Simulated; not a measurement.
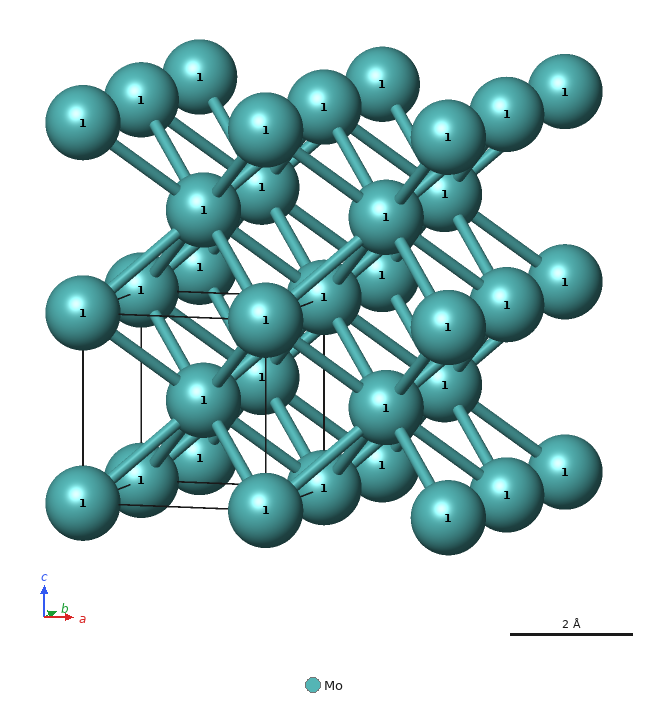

**Figure 1.** The structure as given in the input (ball-and-stick view of the cell 2 times as large as that of the calculation, set on its symmetry axes, repeated 2 × 2 × 2, seen slightly off an axis; atoms are numbered from 1 in the order of the input). Near neighbours in the crystal (not all of them lie inside the picture): Mo has 8 Mo at 2.74 Å.

Geometry relaxation, with input and output: Mo

System: Mo (Im-3m, 1 atom in the cell).
Method: DFT PBE, scalar-relativistic, plane waves, PAW, no spin polarisation.

The structure derives from an entry of the Crystallography Open Database. It belongs to a series of runs on one base structure; here: relaxed at 3 GPa. Figures and captions count atoms from 1; the log counts them from 0 in places.

## Output
```
Engine: dft, x86_64-unknown-linux-gnu
Pseudopotentials: kind: paw
Pseudopotential: Mo, paw, valence charge 14, recommended cutoff 420 eV (normal), Mo.paw
Functional definition: PBE
  parameter kappa = 0.804
  parameter beta = 0.06672455060314922
  exchange = pbe_x(kappa = kappa, mu = beta*pi^2/3)
  correlation = pbe_c(beta = beta)
Crystal: 1 atoms, lattice volume = 15.799 Å³
Basis set: ecut = 420 eV, 321 PW (Γ), exchange–correlation on 40×40×40 points (8 copies of the dense FFT grid, shifted against one another)
Bands: 11, of which v1, the nominal top of the filled ones, is band 7 counted from 1 (6 counted from 0)
Symmetry: 48 space group operations
Space group: Im-3m (ITA 229), of the structure as read, at distance tolerance 2.5e-5 Å
k-points: 256 of 8000
Non-local potential: Mo, projectors of the file, l = 0: 3, l = 1: 2, l = 2: 2, l = 3: 1
PAW form: soft (Blöchl's): semilocal exchange-correlation on the pseudo side does not see the compensation charge
PAW one-centre angular grid: Mo, 590 points (default); XC on 64 Gauss nodes
Initial density: superposition of atomic densities (neutral atoms: chi_scale 0, normalization atom), corrected by the library's trained network
Initial wavefunctions: pseudopotential atomic-orbital guess
Functional: x = pbe(κ = 0.804, μ = 0.2195149727645171), c = pbe(β = 0.06672455060314922)
SCF iter   1: F=—  HF=-4956.046635 eV  |F-HF|=—  |Δ(HF+E_count)|=         —  Δρ=2.67e-3  dr2=5.46e-4  ethr=1.77e-3  ⟨swp⟩=5.0  Hψ=15915  notcnv=0
preconditioner: auto → none  [metal: Δε(μ)=0.031 eV  Ē_g=8.237 eV  σ=0.150 eV  W_gap=0.05  n_scr=0 (ndim 8)  ℏωp=22.9 eV  f_vac=0.000  D(μ)=0.63/eV (n_scr^D=0)]
SCF iter   2: F=—  HF=-4956.046579 eV  |F-HF|=—  |Δ(HF+E_count)|=   5.56e-5  Δρ=1.33e-3  dr2=1.06e-4  ethr=3.90e-6  ⟨swp⟩=2.6  Hψ=6383  notcnv=0
SCF iter   3: F=—  HF=-4956.046598 eV  |F-HF|=—  |Δ(HF+E_count)|=   1.92e-5  Δρ=2.96e-4  dr2=1.10e-5  ethr=7.54e-7  ⟨swp⟩=2.0  Hψ=4626  notcnv=0
SCF iter   4: F=—  HF=-4956.046596 eV  |F-HF|=—  |Δ(HF+E_count)|=   2.44e-6  Δρ=6.36e-5  dr2=2.29e-7  ethr=7.85e-8  ⟨swp⟩=2.4  Hψ=3986  notcnv=0
iter 5 did not close the SCF: its close was put off for the readings that it lacked (scf_convergence_deferred on its scf_iter line)
SCF iter   5: F=-4956.046596 eV  HF=-4956.046596 eV  |F-HF|=2.16e-8  |Δ(HF+E_count)|=   1.86e-8  Δρ=2.23e-5  dr2=3.10e-8  ethr=1.63e-9  ⟨swp⟩=2.0  Hψ=4623  notcnv=0
SCF iter   6: F=-4956.046596 eV  HF=-4956.046596 eV  |F-HF|=2.47e-9  |Δ(HF+E_count)|=   1.02e-8  Δρ=8.18e-6  dr2=3.60e-9  ethr=2.21e-10  ⟨swp⟩=4.4  Hψ=14227  notcnv=0
SCF 1 converged in 6 iterations: F = -4956.046596 eV  dr2 = 3.60e-9
  greatest PAW one-centre occupation: 0.998 electrons in one spin orbital (limit 2), on the Mo atom at site 0 (counted from 0), in its partial waves of l = 0
relax step   1: F+E_penalty+E_count = -4956.04659568 eV  Δ(F+E_penalty+E_count) = +0.000e0 eV  max|allowed force component| = 0.000e0 eV/Å  Δτ_max = 0.0000 Å  P = -0.000 GPa  Ω = 15.799 Å³  (6 SCF iters, dr2 threshold 1.00e-7 eV, accepted)
Crystal: 1 atoms, lattice volume = 15.253 Å³
Initial density: handed on by an earlier stage of this run
Initial wavefunctions: those handed on with the density
iter 1 solved again at ethr=1.51e-6 eV; its pass at ethr=3.10e-3 eV (dr2=2.11e-4 eV) is discarded
SCF iter   1: F=—  HF=-4956.030483 eV  |F-HF|=—  |Δ(HF+E_count)|=         —  Δρ=1.99e-3  dr2=2.05e-4  ethr=1.51e-6  ⟨swp⟩=1.6  Hψ=20667  notcnv=0
preconditioner: auto → none  [metal: Δε(μ)=0.004 eV  Ē_g=8.538 eV  σ=0.150 eV  W_gap=0.01  n_scr=0 (ndim 8)  ℏωp=23.3 eV  f_vac=0.000  D(μ)=0.62/eV (n_scr^D=0)]
SCF iter   2: F=—  HF=-4956.030583 eV  |F-HF|=—  |Δ(HF+E_count)|=   9.92e-5  Δρ=1.01e-3  dr2=4.90e-5  ethr=1.47e-6  ⟨swp⟩=1.0  Hψ=2816  notcnv=0
SCF iter   3: F=—  HF=-4956.030620 eV  |F-HF|=—  |Δ(HF+E_count)|=   3.77e-5  Δρ=7.59e-5  dr2=6.80e-7  ethr=3.50e-7  ⟨swp⟩=1.9  Hψ=3913  notcnv=0
SCF iter   4: F=-4956.030620 eV  HF=-4956.030620 eV  |F-HF|=6.86e-9  |Δ(HF+E_count)|=   2.41e-7  Δρ=2.35e-5  dr2=2.09e-8  ethr=7.14e-10  ⟨swp⟩=8.7  Hψ=19588  notcnv=0
SCF 2 converged in 4 iterations: F = -4956.030620 eV  dr2 = 2.09e-8
relax step   2: F+E_penalty+E_count = -4956.03062010 eV  Δ(F+E_penalty+E_count) = +1.598e-2 eV  max|allowed force component| = 0.000e0 eV/Å  Δτ_max = 0.0000 Å  P = +9.776 GPa  Ω = 15.253 Å³  energy of the carried Pulay correction = +1.624e-4 eV  (4 SCF iters, dr2 threshold 1.00e-7 eV, rejected (line search))
Crystal: 1 atoms, lattice volume = 15.627 Å³
iter 1 solved again at ethr=6.99e-7 eV; its pass at ethr=3.10e-3 eV (dr2=9.79e-5 eV) is discarded
SCF iter   1: F=—  HF=-4956.045050 eV  |F-HF|=—  |Δ(HF+E_count)|=         —  Δρ=1.36e-3  dr2=9.90e-5  ethr=6.99e-7  ⟨swp⟩=2.6  Hψ=21418  notcnv=0
preconditioner: auto → none  [metal: Δε(μ)=0.007 eV  Ē_g=8.327 eV  σ=0.150 eV  W_gap=0.01  n_scr=0 (ndim 8)  ℏωp=23.0 eV  f_vac=0.000  D(μ)=0.62/eV (n_scr^D=0)]
SCF iter   2: F=—  HF=-4956.045098 eV  |F-HF|=—  |Δ(HF+E_count)|=   4.85e-5  Δρ=6.88e-4  dr2=2.38e-5  ethr=6.99e-7  ⟨swp⟩=1.0  Hψ=2816  notcnv=0
SCF iter   3: F=—  HF=-4956.045117 eV  |F-HF|=—  |Δ(HF+E_count)|=   1.83e-5  Δρ=4.64e-5  dr2=2.59e-7  ethr=1.70e-7  ⟨swp⟩=1.8  Hψ=3803  notcnv=0
SCF iter   4: F=—  HF=-4956.045116 eV  |F-HF|=—  |Δ(HF+E_count)|=   3.18e-7  Δρ=1.48e-5  dr2=8.76e-9  ethr=1.85e-9  ⟨swp⟩=2.0  Hψ=4492  notcnv=0
SCF iter   5: F=—  HF=-4956.045116 eV  |F-HF|=—  |Δ(HF+E_count)|=   3.28e-9  Δρ=1.93e-6  dr2=3.48e-10  ethr=6.26e-11  ⟨swp⟩=1.9  Hψ=4417  notcnv=0
SCF iter   6: F=-4956.045116 eV  HF=-4956.045116 eV  |F-HF|=9.09e-13  |Δ(HF+E_count)|=  4.73e-11  Δρ=8.60e-8  dr2=5.35e-13  ethr=1.00e-12  ⟨swp⟩=3.8  Hψ=12547  notcnv=0
SCF 3 converged in 6 iterations: F = -4956.045116 eV  dr2 = 5.35e-13
relax step   3: F+E_penalty+E_count = -4956.04511641 eV  Δ(F+E_penalty+E_count) = +1.479e-3 eV  max|allowed force component| = 0.000e0 eV/Å  Δτ_max = 0.0000 Å  P = +2.886 GPa  Ω = 15.627 Å³  energy of the carried Pulay correction = +5.046e-5 eV  (6 SCF iters, accepted)
Crystal: 1 atoms, lattice volume = 15.620 Å³
iter 1 solved again at ethr=2.99e-10 eV; its pass at ethr=3.10e-3 eV (dr2=4.19e-8 eV) is discarded
SCF iter   1: F=—  HF=-4956.044996 eV  |F-HF|=—  |Δ(HF+E_count)|=         —  Δρ=2.41e-5  dr2=3.22e-8  ethr=2.99e-10  ⟨swp⟩=2.2  Hψ=19420  notcnv=0
preconditioner: auto → none  [metal: Δε(μ)=0.008 eV  Ē_g=8.331 eV  σ=0.150 eV  W_gap=0.01  n_scr=0 (ndim 8)  ℏωp=23.0 eV  f_vac=0.000  D(μ)=0.62/eV (n_scr^D=0)]
SCF iter   2: F=-4956.044996 eV  HF=-4956.044996 eV  |F-HF|=5.38e-9  |Δ(HF+E_count)|=   1.16e-7  Δρ=1.24e-5  dr2=7.66e-9  ethr=2.30e-10  ⟨swp⟩=6.0  Hψ=12278  notcnv=0
SCF 4 converged in 2 iterations: F = -4956.044996 eV  dr2 = 7.66e-9
relax step   4: F+E_penalty+E_count = -4956.04499563 eV  Δ(F+E_penalty+E_count) = +1.208e-4 eV  max|allowed force component| = 0.000e0 eV/Å  Δτ_max = 0.0000 Å  P = +3.002 GPa  Ω = 15.620 Å³  energy of the carried Pulay correction = +5.243e-5 eV  (2 SCF iters, dr2 threshold 3.23e-8 eV, accepted)
Initial wavefunctions: pseudopotential atomic-orbital guess (no wavefunctions were taken with the density)
iter 1 solved again at ethr=1.99e-8 eV; its pass at ethr=3.10e-3 eV (dr2=2.78e-6 eV) is discarded
SCF iter   1: F=—  HF=-4956.044941 eV  |F-HF|=—  |Δ(HF+E_count)|=         —  Δρ=2.60e-5  dr2=2.39e-8  ethr=1.99e-8  ⟨swp⟩=3.1  Hψ=24455  notcnv=0
SCF iter   2: F=—  HF=-4956.044941 eV  |F-HF|=—  |Δ(HF+E_count)|=   3.44e-7  Δρ=1.19e-5  dr2=4.58e-9  ethr=1.70e-10  ⟨swp⟩=2.1  Hψ=4234  notcnv=0
SCF iter   3: F=—  HF=-4956.044941 eV  |F-HF|=—  |Δ(HF+E_count)|=   1.27e-9  Δρ=1.03e-6  dr2=9.41e-11  ethr=3.27e-11  ⟨swp⟩=2.8  Hψ=4620  notcnv=0
SCF iter   4: F=—  HF=-4956.044941 eV  |F-HF|=—  |Δ(HF+E_count)|=  6.37e-12  Δρ=4.13e-7  dr2=4.22e-12  ethr=1.00e-12  ⟨swp⟩=2.9  Hψ=5009  notcnv=0
SCF iter   5: F=-4956.044941 eV  HF=-4956.044941 eV  |F-HF|=9.09e-13  |Δ(HF+E_count)|=  9.09e-12  Δρ=4.58e-8  dr2=4.74e-14  ethr=1.00e-12  ⟨swp⟩=4.7  Hψ=9522  notcnv=0
SCF 5 converged in 5 iterations: F = -4956.044941 eV  dr2 = 4.74e-14
relax step   5: F+E_penalty+E_count = -4956.04494097 eV  Δ(F+E_penalty+E_count) = +5.466e-5 eV  max|allowed force component| = 0.000e0 eV/Å  Δτ_max = 0.0000 Å  P = +3.004 GPa  Ω = 15.620 Å³  stress off target by 4.23e-3 GPa  SCF on the basis re-selected at this cell (its energy is not comparable with the rows above)  (5 SCF iters)
```

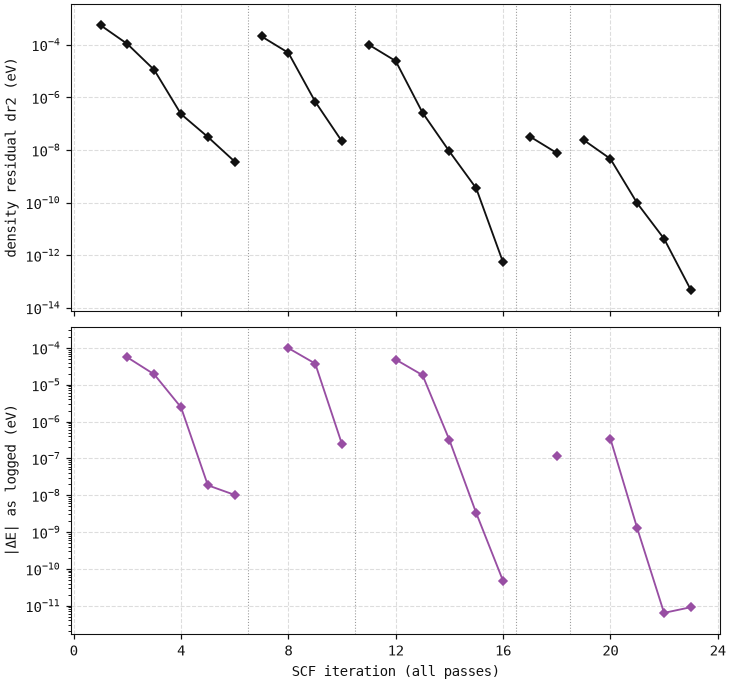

**Figure 2.** Convergence of the self-consistent field: density residual dr2 and size of the energy change against the SCF iteration. The dotted lines part the SCF passes of the relaxation: geometry steps, rejected trials and re-solves on a re-selected basis. The 5 passes take 2 to 6 iterations each, 23 in all.

```
basis re-selected at this cell: Δ(F+E_penalty+E_count) = +5.466e-5 eV, ΔP = +0.002 GPa vs the last step (what re-selecting the basis moved, of the pressure what is left beyond the Pulay correction that the steps carried, after the strain that the cell walked since its last selection, with what the two solves' SCF thresholds leave and, on support functions, any second-order correction that the steps lacked; it is no measure of the basis error at this ecutwfc). This SCF's stress stands 4.23e-3 GPa from its target on what of the cell is left free (relax.cell.stress_tol is 2.00e-2 GPa) and its largest allowed force component is 0.00e0 eV/Å (relax.f_tol is 1.00e-3 eV/Å): within both
SCF converged after 5 iterations
Free energy (F): -4956.044941 eV
Harris-Foulkes:  -4956.044941 eV  (|F-HF|=9.09e-13)
Internal energy: -4955.997288 eV  (E = F + TS)
E sigma→0 (E₀):  -4956.021114 eV
Entropy (-TS):   -0.047653 eV (-47.653 meV/atom)
Fermi energy:    21.114311 eV
--- Per-component energies (eV) ---
  E_band       = -54.558450
  E_kinetic    = 441.126746
  E_local      = -783.369194  (includes V_loc(G=0)·N_el)
  E_nonlocal   = 142.638000
  E_hartree    = 259.092576
  E_xc         = -183.650956
  E_vxc        = -229.228803  (∫ρ·V_xc dr)
  E_paw        = -3201.235265  (= ΣΔE_a)
  E_vpaw       = -143.910391  (= ΣTr[D̂ρ^β])
  E_aug_tail   = 0.000041  (compensation charges beyond the density's cutoff)
  E_ewald      = -1630.599236
  E_smearing   = -0.047653  (= −TS)
  E_closure    = 0.000000  (closes the sum)
  Σ components = -4956.044941   (vs F -4956.044941, Δ=0.00e0)
--- Forces (eV/Å), atoms counted from 1 ---
  atom   1  Mo    -0.00000000     0.00000000     0.00000000
  max |Σ_I F_I| component: 8.22e-32 eV/Å
--- Stress (GPa, compression-positive) ---
        3.004232      -0.000000       0.000000
       -0.000000       3.004232      -0.000000
       -0.000000      -0.000000       3.004232
  P = ⅓ Tr σ = 3.0042 GPa (30.042 kbar)
--- Band table (eV; the first three rows and the last of 256) ---
  k-point 0: bands = ["-40.1550", "-13.4135", "-13.4135", "-13.4135", "13.8933", "19.7597", "19.7597", "19.7597", "22.7856", "22.7856", "35.8174"]
  k-point 1: bands = ["-40.1487", "-13.4503", "-13.4248", "-13.4137", "14.0046", "19.6967", "19.7501", "19.8639", "22.6905", "22.7872", "35.9013"]
  k-point 2: bands = ["-40.1302", "-13.5565", "-13.4576", "-13.4145", "14.3256", "19.5191", "19.7092", "20.1729", "22.4674", "22.7953", "36.1134"]
  k-point 255: bands = ["-39.7033", "-14.3802", "-14.3802", "-14.3802", "15.6839", "15.6839", "25.1058", "25.1058", "25.1058", "30.1794", "30.1794"]
--- Relaxed structure (4 steps of the walk, 3 accepted, 1 SCFs on fresh bases) ---
  F+E_penalty+E_count = -4956.04494097 eV   max|allowed force component| = 0.000e0 eV/Å   (the final SCF, on the basis selected at the relaxed cell)
  cell:  # Å, volume = 15.6204 Å³
    - [-1.5747461708262087, 1.5747461708262087, 1.5747461708262087]
    - [1.5747461708262087, -1.5747461708262087, 1.5747461708262087]
    - [1.5747461708262087, 1.5747461708262087, -1.5747461708262087]
  atoms:
    - { symbol: Mo, position: [0.0, 0.0, 0.0] }
```

## Trajectory as extended XYZ (Å, eV, eV/Å), 5 frames, from step=1 to step=5
```
1
Lattice="-1.5807 1.5807 1.5807 1.5807 -1.5807 1.5807 1.5807 1.5807 -1.5807" Properties=species:S:1:pos:R:3:forces:R:3 step=1 energy=-4956.04660 pressure_GPa=-0.00
Mo    0.0000    0.0000    0.0000    0.0000   0.0000   0.0000
1
Lattice="-1.5623 1.5623 1.5623 1.5623 -1.5623 1.5623 1.5623 1.5623 -1.5623" Properties=species:S:1:pos:R:3:forces:R:3 step=2 energy=-4956.03062 pressure_GPa=9.78 accepted=F
Mo    0.0000    0.0000    0.0000    0.0000   0.0000   0.0000
1
Lattice="-1.5750 1.5750 1.5750 1.5750 -1.5750 1.5750 1.5750 1.5750 -1.5750" Properties=species:S:1:pos:R:3:forces:R:3 step=3 energy=-4956.04512 pressure_GPa=2.89
Mo    0.0000    0.0000    0.0000    0.0000   0.0000   0.0000
1
Lattice="-1.5747 1.5747 1.5747 1.5747 -1.5747 1.5747 1.5747 1.5747 -1.5747" Properties=species:S:1:pos:R:3:forces:R:3 step=4 energy=-4956.04500 pressure_GPa=3.00
Mo    0.0000    0.0000    0.0000    0.0000   0.0000   0.0000
1
Lattice="-1.5747 1.5747 1.5747 1.5747 -1.5747 1.5747 1.5747 1.5747 -1.5747" Properties=species:S:1:pos:R:3:forces:R:3 step=5 energy=-4956.04494 pressure_GPa=3.00
Mo    0.0000    0.0000    0.0000    0.0000   0.0000   0.0000
```

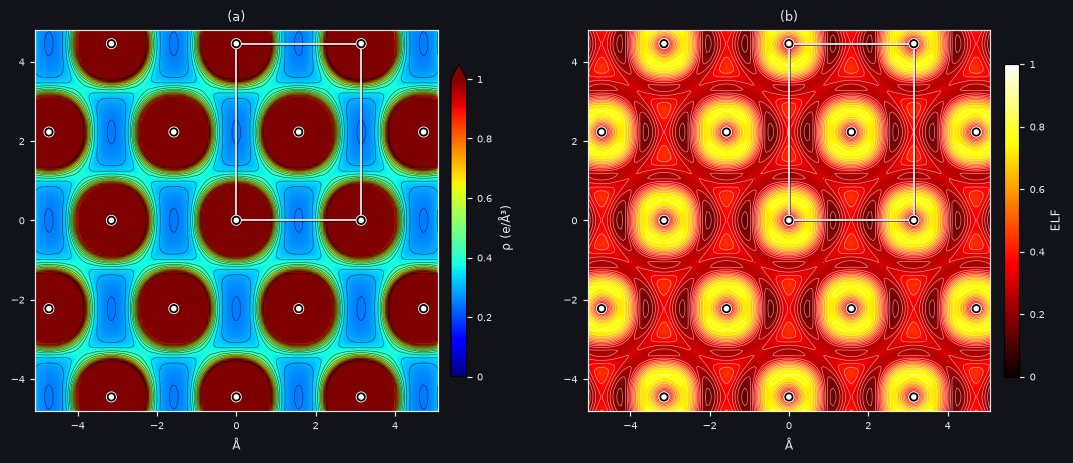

**Figure 3.** (a) valence charge density (pseudo); (b) electron localisation function on the (110) plane of the conventional cell. Circles mark the nuclei in the plane (Mo). Atoms in the plane: Mo. Mo–Mo (2.73 Å): ρ is about 0.37 e/Å³ halfway; the ELF is about 0.30 at the midpoint; no localised pair between them. Away from the nuclei the density in this plane falls to 0.25 e/Å³ at its lowest. The strong features right at Mo lie inside the PAW spheres (semicore, d or f shells) and say nothing about bonding. The fields are those of the smooth PAW valence density.

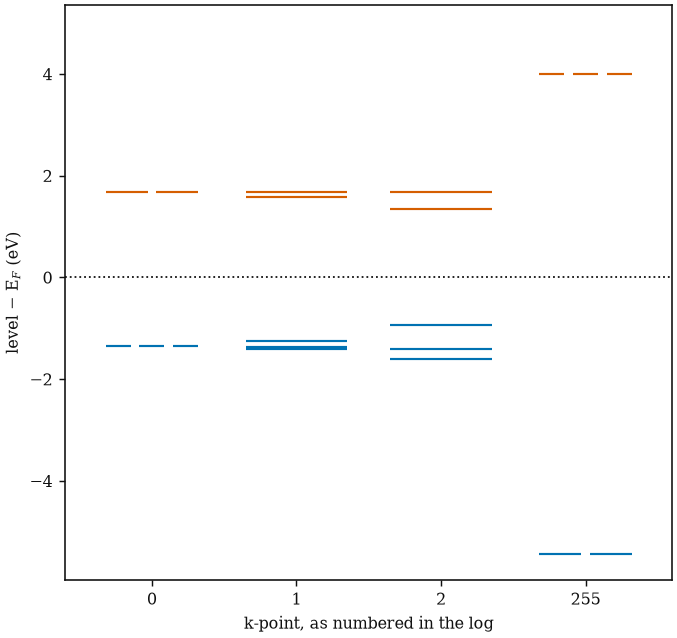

**Figure 4.** Kohn–Sham levels near the Fermi level (dotted) at the few k-points that the log prints; levels within 0.02 eV of each other stand side by side. The system is metallic on the full mesh.

This output came from the following input.

## Input file
```yaml
crystal:
  lattice:
    - [-1.5807094224, 1.5807094224, 1.5807094224]
    - [1.5807094224, -1.5807094224, 1.5807094224]
    - [1.5807094224, 1.5807094224, -1.5807094224]
  atoms:
    - { symbol: Mo, position: [0.0, 0.0, 0.0] }
basis:
  ecutwfc: 420
kpoints:
  mp_grid: { grid: [20, 20, 20] }
hamiltonian:
  xc: pbe
scf:
  occupations: { method: fermi_dirac, width: 0.15 }
output:
  forces: true
  stress: true
  eigenvalues: true
  write_density: true
  write_potential: true
  elf: true
  volumetric_format: npy
relax:
  adjacent_minimum: "off"
  f_tol: 0.001
  max_steps: 60
  cell: { stress_tol: 0.02, p_target: 3.0 }
```

Launch command:
```bash
dft run input.yaml --threads 1 --pin off --max-ram 3072MiB --backend cpu --events-out ev --progress --plain --runs-dir out
```

## Key numbers

| quantity | value |
| --- | --- |
| outcome | converged |
| space group (tolerance 0.01 Å) | Im-3m (229) |
| electrons treated | 14 |
| free energy | −4956.0449 eV |
| Fermi energy | 21.114 eV |
| gap on the k-point mesh | none (metallic) |
| pressure | 3.00 GPa |
| final volume | 15.62 Å³ |
| largest force (length of the vector) at the end | under 0.001 eV/Å |
| final cell | a = 2.728 Å, b = 2.728 Å, c = 2.728 Å, α = 109.47°, β = 109.47°, γ = 109.47° |
| hardware | 1 thread of Intel Xeon (Sapphire Rapids), 32 GiB of memory available, shared host |
| wall time | 9.7 s |
| peak memory | 0.41 GiB |

Results are sensitive to the k-point mesh.
